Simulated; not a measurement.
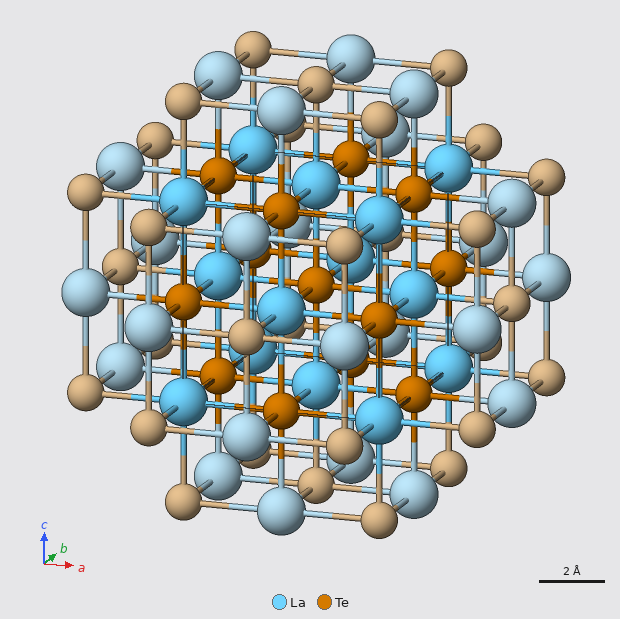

Figure: ball-and-stick view slightly off an axis. The conventional unit cell is outlined; an atom on or near a face, edge or corner is repeated at each equivalent position. Neighbours across the faces are drawn wherever a bond reaches them, in fainter colours.

Bond cut-offs: La–Te up to 4.05 Å (cut-off distances).

The composition is LaTe.

Question: Identify the structure type.

Answer: Rock salt (NaCl type).

Question: Describe the coordination of La.

Answer: Six Te in an octahedral arrangement at about 3.2 Å.

Question: What extended units do the bonds make?

Answer: The bonds build a three-dimensional framework.

Starting structure: a structure as deposited in the Crystallography Open Database. Earlier steps of the study may have refined or changed the cell and positions. It was the input of a calculation with the program.

Time and hardware: the run behind this (2 atoms in its input) took 3.5 s of wall time on one thread (processor not recorded). The program was a development build.
